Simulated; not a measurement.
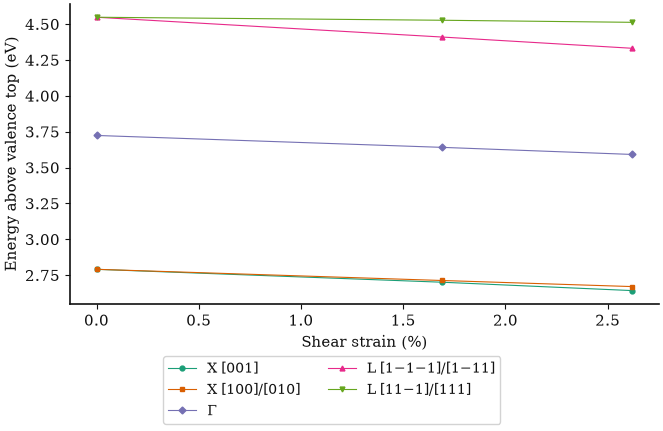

Lowest conduction level at each named k point, counted from the valence-band top at Γ.

System: rocksalt MgS, space group Fm-3m, 2 atoms in the primitive cell, relaxed with r2SCAN; unstrained, cubic a = 5.203 Å. The cell is sheared in the xy plane (engineering strain); symmetry fixes the atoms. Points keep the names of the unstrained cell; those that the strain makes unlike carry their directions on the cubic axes x, y, z. PBE, built-in PAW set, no spin polarisation, no spin-orbit coupling, 8×8×8 k mesh, 420 eV cutoff, Fermi-Dirac smearing of 0.02 eV.

How does the strain split the L points of the conduction band?

Unstrained, the L points are equivalent. At +2.62 % the lowest conduction level is 4.33 eV at L [1−1−1]/[1−11] and 4.51 eV at L [11−1]/[111] above the valence top, a splitting of 0.18 eV, or 69 meV for each 1 % of strain on average.

The values:
| strain | X [001] (eV) | X [100]/[010] (eV) | Γ (eV) | L [1−1−1]/[1−11] (eV) | L [11−1]/[111] (eV) |
| --- | --- | --- | --- | --- | --- |
| 0 % | 2.79 | 2.79 | 3.72 | 4.55 | 4.55 |
| +1.69 % | 2.70 | 2.71 | 3.64 | 4.41 | 4.53 |
| +2.62 % | 2.64 | 2.67 | 3.59 | 4.33 | 4.51 |

The strain splits the threefold valence top at Γ, and levels count from its highest part. LDA, GGA and most meta-GGA functionals understate gaps. The usual form of MgS is rocksalt.

Run times: 3 timed runs behind this (PBE single point; inputs of 2 atoms) needed 0.43 to 0.96 s of wall time each, on 4 threads of Arm Neoverse V1 or Arm Neoverse V2. Launch command: `dft run input.yaml --threads 4 --pin off --max-ram 5529MiB --backend cpu --events-out ev --progress --plain --runs-dir out`. The hosts were shared with other jobs. The program was a development build.
